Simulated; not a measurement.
# LaI (P6_3/mmc): equation of state

How stiff is LaI in PBE, and what volume does it want? The cell is scaled to several volumes.

All numbers are computed with an electronic-structure code; they aren't measurements. Logs are shortened: lines on timing, memory, paths and dates and some standing lists are left out, and cuts for length are marked.

### 1 The crystal as given

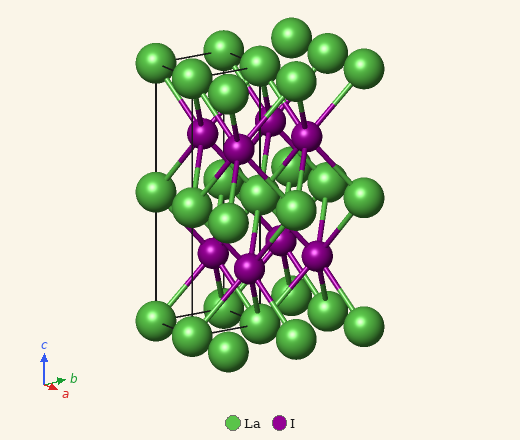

The structure, seen slightly off an axis (lanthanum green, iodine purple).

### 2 Single point, PBE, 30.52 Å³/atom (volume scaled by 0.94)

input.yaml

```yaml
crystal:
  lattice:
    - [3.8489897384, 0.0, 0.0]
    - [-1.9244948692, 3.3333228923, 0.0]
    - [0.0, 0.0, 9.5137402878]
  atoms:
    - { symbol: La, position: [0.0, 0.0, 0.5] }
    - { symbol: La, position: [0.0, 0.0, 0.0] }
    - { symbol: I, position: [0.6666666667, 0.3333333333, 0.75] }
    - { symbol: I, position: [0.3333333333, 0.6666666667, 0.25] }
hamiltonian:
  xc: pbe
  pseudopotentials: { kind: paw }
kpoints:
  mp_grid: { grid: [8, 8, 3] }
scf:
  occupations: { method: fermi_dirac, width: 0.05 }
output:
  forces: true
  stress: true
  eigenvalues: true
```

Potentials or basis: built-in PAW.

Run with:

```sh
> dft run input.yaml --threads 2 --pin off --max-ram 5120MiB --backend cpu --events-out ev --progress --plain --runs-dir out
```

The program printed:

```text
Warning: RAYON_NUM_THREADS=2 ignored (pool sized by the plan → 2); use --threads N
Engine: dft, x86_64-unknown-linux-gnu
Pseudopotentials: kind: paw
Pseudopotential: La, paw, valence charge 11, recommended cutoff 420 eV (normal), La.paw
Pseudopotential: I, paw, valence charge 17, recommended cutoff 420 eV (normal), I.paw
Functional definition: PBE
  parameter kappa = 0.804
  parameter beta = 0.06672455060314922
  exchange = pbe_x(kappa = kappa, mu = beta*pi^2/3)
  correlation = pbe_c(beta = beta)
Crystal: 4 atoms, lattice volume = 122.061 Å³
Basis set: ecut = 420 eV, 2383 PW (Γ), exchange–correlation on 54×54×128 points (8 copies of the dense FFT grid, shifted against one another)
Bands: 34, of which v1, the nominal top of the filled ones, is band 28 counted from 1 (27 counted from 0)
Symmetry: 24 space group operations
Space group: P63/mmc (ITA 194), of the structure as read, at distance tolerance 5.0e-5 Å
k-points: 20 of 192
Non-local potential: La, projectors of the file, l = 0: 3, l = 1: 2, l = 2: 2, l = 3: 3
Non-local potential: I, projectors of the file, l = 0: 2, l = 1: 2, l = 2: 2, l = 3: 2
PAW form: soft (Blöchl's): semilocal exchange-correlation on the pseudo side does not see the compensation charge
PAW one-centre angular grid: La, 590 points (default); XC on 64 Gauss nodes
PAW one-centre angular grid: I, 590 points (default); XC on 64 Gauss nodes
Initial density: superposition of atomic densities (neutral atoms: chi_scale 0, normalization atom), corrected by the library's trained network
Initial wavefunctions: pseudopotential atomic-orbital guess
Functional: x = pbe(κ = 0.804, μ = 0.2195149727645171), c = pbe(β = 0.06672455060314922)
SCF iter   1: F=—  HF=-27530.174554 eV  |F-HF|=—  |Δ(HF+E_count)|=         —  Δρ=3.18e-3  dr2=1.57e-2  ethr=1.77e-3  ⟨swp⟩=8.9  Hψ=3477  notcnv=0
preconditioner: auto → Kerker (q_TF=auto, 2.396 Å⁻¹)  [metal: Δε(μ)=0.051 eV  Ē_g=11.268 eV  σ=0.050 eV  W_gap=0.25  n_scr=36 (ndim 8)  ℏωp=19.0 eV  f_vac=0.000  D(μ)=2.47/eV (n_scr^D=10)]
SCF iter   2: F=—  HF=-27530.172177 eV  |F-HF|=—  |Δ(HF+E_count)|=   2.38e-3  Δρ=1.92e-3  dr2=5.76e-3  ethr=2.81e-5  ⟨swp⟩=3.2  Hψ=1377  notcnv=0
SCF iter   3: F=—  HF=-27530.172131 eV  |F-HF|=—  |Δ(HF+E_count)|=   4.67e-5  Δρ=4.98e-4  dr2=4.69e-4  ethr=1.03e-5  ⟨swp⟩=2.9  Hψ=972  notcnv=0
SCF iter   4: F=—  HF=-27530.172115 eV  |F-HF|=—  |Δ(HF+E_count)|=   1.54e-5  Δρ=1.61e-4  dr2=5.39e-5  ethr=8.38e-7  ⟨swp⟩=2.8  Hψ=1286  notcnv=0
SCF iter   5: F=—  HF=-27530.172156 eV  |F-HF|=—  |Δ(HF+E_count)|=   4.03e-5  Δρ=5.08e-5  dr2=4.70e-6  ethr=9.62e-8  ⟨swp⟩=2.0  Hψ=847  notcnv=0
SCF iter   6: F=-27530.172156 eV  HF=-27530.172156 eV  |F-HF|=6.38e-8  |Δ(HF+E_count)|=   5.15e-7  Δρ=8.62e-6  dr2=7.65e-8  ethr=1.79e-10  ⟨swp⟩=21.9  Hψ=4756  notcnv=0
SCF 1 converged in 6 iterations: F = -27530.172156 eV  dr2 = 7.65e-8
SCF converged after 6 iterations
Free energy (F): -27530.172156 eV
Harris-Foulkes:  -27530.172156 eV  (|F-HF|=6.38e-8)
Internal energy: -27530.152233 eV  (E = F + TS)
E sigma→0 (E₀):  -27530.162195 eV
Entropy (-TS):   -0.019923 eV (-4.981 meV/atom)
Fermi energy:    13.208144 eV
--- Per-component energies (eV) ---
  E_band       = -662.703940
  E_kinetic    = 770.744675
  E_local      = -4072.944652  (includes V_loc(G=0)·N_el)
  E_nonlocal   = 10.194552
  E_hartree    = 2074.640872
  E_xc         = -538.440160
  E_vxc        = -557.653079  (∫ρ·V_xc dr)
  E_paw        = -20466.818336  (= ΣΔE_a)
  E_vpaw       = -962.326275  (= ΣTr[D̂ρ^β])
  E_aug_tail   = -0.000069  (compensation charges beyond the density's cutoff)
  E_ewald      = -5307.529114
  E_smearing   = -0.019923  (= −TS)
  E_closure    = -0.000000  (closes the sum)
  Σ components = -27530.172156   (vs F -27530.172156, Δ=0.00e0)
--- Forces (eV/Å), atoms counted from 1 ---
  atom   1  La     0.00000000    -0.00000000     0.00000000
  atom   2  La     0.00000000     0.00000000    -0.00000000
  atom   3  I      0.00000000     0.00000000     0.00000000
  atom   4  I     -0.00000000    -0.00000000     0.00000000
  max |Σ_I F_I| component: 2.31e-18 eV/Å
--- Stress (GPa, compression-positive) ---
        4.537178       0.000000       0.000000
        0.000000       4.537178       0.000000
        0.000000       0.000000       4.321054
  P = ⅓ Tr σ = 4.4651 GPa (44.651 kbar)
--- Band table (eV; the first three rows and the last of 20) ---
  k-point 0: bands = ["-33.9090", "-33.9089", "-33.9061", "-33.9061", "-33.9061", "-33.9061", "-33.8752", "-33.8752", "-33.8752", "-33.8752", "-20.0482", "-20.0405", "-4.8387", "-4.0735", "-3.3189", "-3.3189", "-3.3049", "-3.3049", "-2.2283", "-0.9527", "6.7523", "8.4953", "9.6704", "9.6704", "10.1550", "10.1550", "11.1269", "13.0735", "13.8981", "13.9507", "13.9507", "14.2899", "14.3318", "14.5083"]
  k-point 1: bands = ["-33.9090", "-33.9089", "-33.9061", "-33.9061", "-33.9061", "-33.9061", "-33.8752", "-33.8752", "-33.8752", "-33.8752", "-20.0463", "-20.0424", "-4.6941", "-4.3298", "-3.3154", "-3.3154", "-3.3084", "-3.3084", "-1.8558", "-1.2376", "7.1210", "7.9588", "9.7773", "9.7773", "10.0174", "10.0174", "11.5980", "12.4616", "14.1286", "14.1286", "14.1416", "14.2550", "14.3768", "14.3768"]
  k-point 2: bands = ["-33.9088", "-33.9087", "-33.9063", "-33.9063", "-33.9062", "-33.9062", "-33.8752", "-33.8752", "-33.8748", "-33.8748", "-20.0333", "-20.0258", "-4.7473", "-4.0410", "-3.5624", "-3.4571", "-3.3522", "-3.3361", "-2.0048", "-1.0020", "7.0034", "8.3033", "9.1529", "9.3176", "9.5561", "9.9897", "11.4777", "13.2270", "13.6003", "13.7157", "14.1334", "14.1379", "14.4636", "14.4810"]
  k-point 19: bands = ["-33.9075", "-33.9075", "-33.9069", "-33.9069", "-33.9067", "-33.9066", "-33.8741", "-33.8741", "-33.8732", "-33.8732", "-19.9325", "-19.9297", "-4.2473", "-4.1495", "-3.9478", "-3.9167", "-3.8597", "-3.8507", "-1.2090", "-1.1000", "6.8903", "7.0904", "7.5928", "7.7604", "8.1877", "8.2924", "12.9130", "13.1125", "13.7248", "14.1341", "14.2109", "14.2905", "14.4268", "14.4499"]
```

Run time: 5.3 s. Hardware: 2 threads of Intel Xeon Platinum 8259CL at 2.50GHz (Skylake/Cascade Lake), shared host; peak memory 0.49 GiB.

Results:

```
Free energy            : -27530.1722 eV
Pressure               : 4.5 GPa
Band gap on the k mesh : none (metal or under the smearing width)
```

### 3 Single point, PBE, 31.16 Å³/atom (volume scaled by 0.96)

Changes to input.yaml since step 2:

```diff
@@ -2,5 +2,5 @@
   lattice:
-    - [3.8489897384, 0.0, 0.0]
-    - [-1.9244948692, 3.3333228923, 0.0]
-    - [0.0, 0.0, 9.5137402878]
+    - [3.876096193, 0.0, 0.0]
+    - [-1.9380480965, 3.3567977706, 0.0]
+    - [0.0, 0.0, 9.5807406664]
   atoms:
```

Potentials or basis: built-in PAW.

Run with:

```sh
> dft run input.yaml --threads 2 --pin off --max-ram 5120MiB --backend cpu --events-out ev --progress --plain --runs-dir out
```

It took 4.7 s on 2 threads of Intel Xeon Platinum 8259CL at 2.50GHz (Skylake/Cascade Lake), shared host; peak memory 0.49 GiB.

It converged, with:

```yaml
Free_energy: -27530.2341 eV
Pressure: 3.2 GPa
Band_gap_on_the_k_mesh: none (metal or under the smearing width)
```

### 4 Single point, PBE, 31.81 Å³/atom (volume scaled by 0.98)

Changes to input.yaml since step 3:

```diff
@@ -2,5 +2,5 @@
   lattice:
-    - [3.876096193, 0.0, 0.0]
-    - [-1.9380480965, 3.3567977706, 0.0]
-    - [0.0, 0.0, 9.5807406664]
+    - [3.9028287356, 0.0, 0.0]
+    - [-1.9514143678, 3.3799488316, 0.0]
+    - [0.0, 0.0, 9.6468168279]
   atoms:
@@ -21 +21,5 @@
   eigenvalues: true
+  write_density: true
+  write_potential: true
+  elf: true
+  volumetric_format: npy
```

Run with:

```sh
> dft run input.yaml --threads 2 --pin off --max-ram 5120MiB --backend cpu --events-out ev --progress --plain --runs-dir out
```

It took 5.8 s on 2 threads of Intel Xeon Platinum 8259CL at 2.50GHz (Skylake/Cascade Lake), shared host; peak memory 0.51 GiB.

Results (log left out):

```yaml
Free_energy: -27530.2768 eV
Pressure: 2.1 GPa
Band_gap_on_the_k_mesh: none (metal or under the smearing width)
```

### 5 Single point, PBE, 32.46 Å³/atom

Changes to input.yaml since step 4:

```diff
@@ -2,5 +2,5 @@
   lattice:
-    - [3.9028287356, 0.0, 0.0]
-    - [-1.9514143678, 3.3799488316, 0.0]
-    - [0.0, 0.0, 9.6468168279]
+    - [3.9292, 0.0, 0.0]
+    - [-1.9646, 3.4027870165, 0.0]
+    - [0.0, 0.0, 9.712]
   atoms:
@@ -21,5 +21 @@
   eigenvalues: true
-  write_density: true
-  write_potential: true
-  elf: true
-  volumetric_format: npy
```

Run with:

```sh
> dft run input.yaml --threads 2 --pin off --max-ram 5120MiB --backend cpu --events-out ev --progress --plain --runs-dir out
```

Wall time 5 s (2 threads of Intel Xeon Platinum 8259CL at 2.50GHz (Skylake/Cascade Lake), shared host); peak memory 0.51 GiB.

The run converged. Its results:

```yaml
Free_energy: -27530.3022 eV
Pressure: 1.1 GPa
Band_gap_on_the_k_mesh: none (metal or under the smearing width)
```

### 6 Single point, PBE, 33.11 Å³/atom (volume scaled by 1.02)

Changes to input.yaml since step 5:

```diff
@@ -2,5 +2,5 @@
   lattice:
-    - [3.9292, 0.0, 0.0]
-    - [-1.9646, 3.4027870165, 0.0]
-    - [0.0, 0.0, 9.712]
+    - [3.9552219504, 0.0, 0.0]
+    - [-1.9776109752, 3.4253226866, 0.0]
+    - [0.0, 0.0, 9.7763197552]
   atoms:
```

Potentials or basis: built-in PAW.

Run with:

```sh
> dft run input.yaml --threads 2 --pin off --max-ram 5120MiB --backend cpu --events-out ev --progress --plain --runs-dir out
```

Wall time 6.1 s (2 threads of Intel Xeon Platinum 8259CL at 2.50GHz (Skylake/Cascade Lake), shared host); peak memory 0.51 GiB.

Results (log left out):

```
Free energy            : -27530.3124 eV
Pressure               : 0.2 GPa
Band gap on the k mesh : none (metal or under the smearing width)
```

### 7 Single point, PBE, 33.76 Å³/atom (volume scaled by 1.04)

Changes to input.yaml since step 6:

```diff
@@ -2,5 +2,5 @@
   lattice:
-    - [3.9552219504, 0.0, 0.0]
-    - [-1.9776109752, 3.4253226866, 0.0]
-    - [0.0, 0.0, 9.7763197552]
+    - [3.9809059295, 0.0, 0.0]
+    - [-1.9904529647, 3.447565665, 0.0]
+    - [0.0, 0.0, 9.8398041299]
   atoms:
```

Run with:

```sh
> dft run input.yaml --threads 2 --pin off --max-ram 5120MiB --backend cpu --events-out ev --progress --plain --runs-dir out
```

It took 5.4 s on 2 threads of Intel Xeon Platinum 8259CL at 2.50GHz (Skylake/Cascade Lake), shared host; peak memory 0.49 GiB.

It converged, with:

- Free energy: -27530.3089 eV
- Pressure: -0.6 GPa
- Band gap on the k mesh: none (metal or under the smearing width)

### 8 Single point, PBE, 34.41 Å³/atom (volume scaled by 1.06)

Changes to input.yaml since step 7:

```diff
@@ -2,5 +2,5 @@
   lattice:
-    - [3.9809059295, 0.0, 0.0]
-    - [-1.9904529647, 3.447565665, 0.0]
-    - [0.0, 0.0, 9.8398041299]
+    - [4.0062627019, 0.0, 0.0]
+    - [-2.0031313509, 3.469525274, 0.0]
+    - [0.0, 0.0, 9.9024797314]
   atoms:
```

Potentials or basis: built-in PAW.

Run with:

```sh
> dft run input.yaml --threads 2 --pin off --max-ram 5120MiB --backend cpu --events-out ev --progress --plain --runs-dir out
```

The program printed:

```text
Warning: RAYON_NUM_THREADS=2 ignored (pool sized by the plan → 2); use --threads N
Engine: dft, x86_64-unknown-linux-gnu
Pseudopotentials: kind: paw
Pseudopotential: La, paw, valence charge 11, recommended cutoff 420 eV (normal), La.paw
Pseudopotential: I, paw, valence charge 17, recommended cutoff 420 eV (normal), I.paw
Functional definition: PBE
  parameter kappa = 0.804
  parameter beta = 0.06672455060314922
  exchange = pbe_x(kappa = kappa, mu = beta*pi^2/3)
  correlation = pbe_c(beta = beta)
Crystal: 4 atoms, lattice volume = 137.643 Å³
Basis set: ecut = 420 eV, 2685 PW (Γ), exchange–correlation on 54×54×144 points (8 copies of the dense FFT grid, shifted against one another)
Bands: 34, of which v1, the nominal top of the filled ones, is band 28 counted from 1 (27 counted from 0)
Symmetry: 24 space group operations
Space group: P63/mmc (ITA 194), of the structure as read, at distance tolerance 5.2e-5 Å
k-points: 20 of 192
Non-local potential: La, projectors of the file, l = 0: 3, l = 1: 2, l = 2: 2, l = 3: 3
Non-local potential: I, projectors of the file, l = 0: 2, l = 1: 2, l = 2: 2, l = 3: 2
PAW form: soft (Blöchl's): semilocal exchange-correlation on the pseudo side does not see the compensation charge
PAW one-centre angular grid: La, 590 points (default); XC on 64 Gauss nodes
PAW one-centre angular grid: I, 590 points (default); XC on 64 Gauss nodes
Initial density: superposition of atomic densities (neutral atoms: chi_scale 0, normalization atom), corrected by the library's trained network
Initial wavefunctions: pseudopotential atomic-orbital guess
Functional: x = pbe(κ = 0.804, μ = 0.2195149727645171), c = pbe(β = 0.06672455060314922)
SCF iter   1: F=—  HF=-27530.296199 eV  |F-HF|=—  |Δ(HF+E_count)|=         —  Δρ=2.62e-3  dr2=1.27e-2  ethr=1.77e-3  ⟨swp⟩=10.2  Hψ=3497  notcnv=0
preconditioner: auto → Kerker (q_TF=auto, 2.349 Å⁻¹)  [metal: Δε(μ)=0.015 eV  Ē_g=11.044 eV  σ=0.050 eV  W_gap=0.07  n_scr=36 (ndim 8)  ℏωp=17.9 eV  f_vac=0.000  D(μ)=2.57/eV (n_scr^D=10)]
SCF iter   2: F=—  HF=-27530.292690 eV  |F-HF|=—  |Δ(HF+E_count)|=   3.51e-3  Δρ=1.49e-3  dr2=3.85e-3  ethr=2.27e-5  ⟨swp⟩=4.2  Hψ=1526  notcnv=0
SCF iter   3: F=—  HF=-27530.293328 eV  |F-HF|=—  |Δ(HF+E_count)|=   6.38e-4  Δρ=4.49e-4  dr2=3.95e-4  ethr=6.87e-6  ⟨swp⟩=2.5  Hψ=946  notcnv=0
SCF iter   4: F=—  HF=-27530.293372 eV  |F-HF|=—  |Δ(HF+E_count)|=   4.38e-5  Δρ=1.31e-4  dr2=4.28e-5  ethr=7.06e-7  ⟨swp⟩=3.0  Hψ=1395  notcnv=0
SCF iter   5: F=—  HF=-27530.293354 eV  |F-HF|=—  |Δ(HF+E_count)|=   1.81e-5  Δρ=5.33e-5  dr2=6.46e-6  ethr=7.64e-8  ⟨swp⟩=2.5  Hψ=965  notcnv=0
SCF iter   6: F=—  HF=-27530.293355 eV  |F-HF|=—  |Δ(HF+E_count)|=   1.37e-6  Δρ=1.10e-5  dr2=2.20e-7  ethr=1.15e-8  ⟨swp⟩=2.0  Hψ=866  notcnv=0
SCF iter   7: F=-27530.293355 eV  HF=-27530.293355 eV  |F-HF|=1.95e-8  |Δ(HF+E_count)|=   1.76e-7  Δρ=3.88e-6  dr2=2.76e-8  ethr=1.79e-10  ⟨swp⟩=15.7  Hψ=3928  notcnv=0
SCF 1 converged in 7 iterations: F = -27530.293355 eV  dr2 = 2.76e-8
SCF converged after 7 iterations
Free energy (F): -27530.293355 eV
Harris-Foulkes:  -27530.293355 eV  (|F-HF|=1.95e-8)
Internal energy: -27530.271207 eV  (E = F + TS)
E sigma→0 (E₀):  -27530.282281 eV
Entropy (-TS):   -0.022148 eV (-5.537 meV/atom)
Fermi energy:    11.519361 eV
--- Per-component energies (eV) ---
  E_band       = -756.357714
  E_kinetic    = 762.280715
  E_local      = -4390.388926  (includes V_loc(G=0)·N_el)
  E_nonlocal   = 10.095712
  E_hartree    = 2188.181458
  E_xc         = -534.585029
  E_vxc        = -552.383646  (∫ρ·V_xc dr)
  E_paw        = -20466.682461  (= ΣΔE_a)
  E_vpaw       = -962.320981  (= ΣTr[D̂ρ^β])
  E_aug_tail   = -0.000051  (compensation charges beyond the density's cutoff)
  E_ewald      = -5099.172625
  E_smearing   = -0.022148  (= −TS)
  E_closure    = -0.000000  (closes the sum)
  Σ components = -27530.293355   (vs F -27530.293355, Δ=0.00e0)
--- Forces (eV/Å), atoms counted from 1 ---
  atom   1  La     0.00000000     0.00000000     0.00000000
  atom   2  La    -0.00000000     0.00000000     0.00000000
  atom   3  I     -0.00000000     0.00000000    -0.00000000
  atom   4  I      0.00000000     0.00000000     0.00000000
  max |Σ_I F_I| component: 2.31e-18 eV/Å
--- Stress (GPa, compression-positive) ---
       -1.140788       0.000000       0.000000
       -0.000000      -1.140788       0.000000
        0.000000       0.000000      -1.636560
  P = ⅓ Tr σ = -1.3060 GPa (-13.060 kbar)
--- Band table (eV; the first three rows and the last of 20) ---
  k-point 0: bands = ["-35.5077", "-35.5077", "-35.5023", "-35.5023", "-35.5023", "-35.5023", "-35.4690", "-35.4690", "-35.4690", "-35.4690", "-22.0263", "-22.0227", "-6.3483", "-5.9304", "-5.3765", "-5.3765", "-5.3685", "-5.3685", "-3.5750", "-2.8343", "5.3347", "6.7836", "7.9719", "7.9719", "8.3383", "8.3383", "9.5517", "11.3208", "12.1104", "12.2217", "12.2217", "12.3724", "12.4014", "12.5364"]
  k-point 1: bands = ["-35.5077", "-35.5077", "-35.5023", "-35.5023", "-35.5023", "-35.5023", "-35.4690", "-35.4690", "-35.4690", "-35.4690", "-22.0254", "-22.0236", "-6.2590", "-6.0531", "-5.3745", "-5.3745", "-5.3705", "-5.3705", "-3.3765", "-3.0095", "5.6320", "6.3293", "8.0547", "8.0547", "8.2367", "8.2367", "10.0052", "10.8082", "12.2729", "12.3386", "12.3386", "12.3483", "12.4859", "12.4859"]
  k-point 2: bands = ["-35.5076", "-35.5076", "-35.5024", "-35.5024", "-35.5023", "-35.5023", "-35.4690", "-35.4690", "-35.4688", "-35.4688", "-22.0175", "-22.0141", "-6.2916", "-5.9104", "-5.5097", "-5.4680", "-5.3987", "-5.3897", "-3.4450", "-2.8507", "5.5376", "6.6577", "7.5258", "7.6339", "7.8746", "8.2037", "9.8590", "11.4645", "11.8795", "11.9661", "12.2803", "12.3452", "12.5069", "12.5514"]
  k-point 19: bands = ["-35.5069", "-35.5069", "-35.5027", "-35.5027", "-35.5026", "-35.5026", "-35.4684", "-35.4684", "-35.4679", "-35.4679", "-21.9588", "-21.9574", "-5.9740", "-5.9209", "-5.8474", "-5.8014", "-5.7610", "-5.7301", "-2.8473", "-2.7837", "5.5991", "5.7944", "6.2052", "6.2747", "6.6327", "6.6901", "11.2523", "11.4054", "11.9632", "12.2241", "12.3221", "12.3549", "12.4693", "12.4793"]
```

Run time: 5.2 s. Hardware: 2 threads of Intel Xeon Platinum 8259CL at 2.50GHz (Skylake/Cascade Lake), shared host; peak memory 0.48 GiB.

Results:

* Free energy: -27530.2934 eV
* Pressure: -1.3 GPa
* Band gap on the k mesh: none (metal or under the smearing width)

### 9 Equation of state, PBE

Potentials or basis: built-in PAW.

This step only gathers the single runs of the series.

What came out:

| Quantity | Value |
| --- | --- |
| Equilibrium volume | 33.26 Å³/atom |
| Bulk modulus at fixed shape and positions | 42 GPa |
| Pressure derivative of the bulk modulus | 4.9 |

Energy against volume, from the lowest point:
```
volume (Å³/atom)  energy (meV/atom)
          30.515              35.06
          31.164              19.57
          31.814               8.91
          32.463               2.54
          33.112               0.00
          33.761               0.86
          34.411               4.76
```

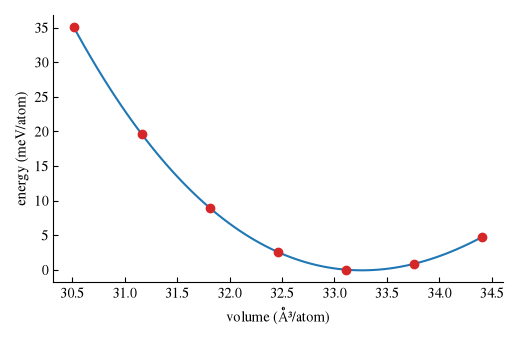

E(V) and its fit.

Caveat: the cell was scaled at fixed shape and fractional positions, which overstates the stiffness of a crystal with free parameters, most of all of layers and chains. The run has no spin-orbit coupling, so splittings on I, La are missing.
